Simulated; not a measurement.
Consider YSb.

Space group Fm-3m; the calculation finds a residual pressure of about −2 GPa at this fixed cell.

```yaml
crystal:
  lattice:
    - [6.19000, 0.00000, 0.00000]
    - [0.00000, 6.19000, 0.00000]
    - [0.00000, 0.00000, 6.19000]
  atoms:
    - { symbol: Y, position: [0.50000, 0.00000, 0.00000] }
    - { symbol: Y, position: [0.00000, 0.50000, 0.00000] }
    - { symbol: Y, position: [0.00000, 0.00000, 0.50000] }
    - { symbol: Y, position: [0.50000, 0.50000, 0.50000] }
    - { symbol: Sb, position: [0.00000, 0.00000, 0.00000] }
    - { symbol: Sb, position: [0.50000, 0.50000, 0.00000] }
    - { symbol: Sb, position: [0.50000, 0.00000, 0.50000] }
    - { symbol: Sb, position: [0.00000, 0.50000, 0.50000] }
```

All numbers below come from DFT PBEsol, scalar-relativistic, plane waves, PAW.

What will a map of ρ − Σ ρ(atoms) show?

Answer. Sb–Y (3.10 Å): Δρ is +0.04 e/Å³ at the midpoint.
- Over the whole cell, outside the masked cores, the largest gain, 0.05 e/Å³, lies 1.3 Å from an antimony nucleus and 1.8 Å from an yttrium one, and the largest loss, 0.04 e/Å³, lies 1.2 Å from an yttrium nucleus.
- The rearranged charge, half the integral of |Δρ|, is about 0.23 e an atom.
- Bader charges: Y +1.60 and Sb −1.60 e.

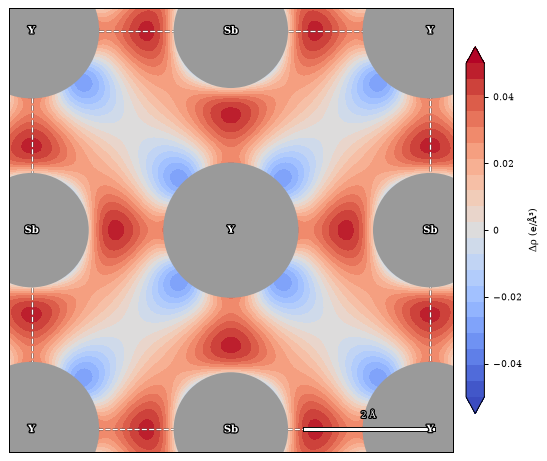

Computed deformation density: a map on the (100) plane of the conventional cell, with grey discs over the atomic cores.

Cores are masked to 1.0 Å (Y) and 0.9 Å (Sb).

The plotted fields are those of the smooth pseudo-waves, so they aren't physical inside the PAW spheres.

Run time: 19 s on 1 thread of Arm Neoverse N1 (shared host), peak memory 0.35 GiB.
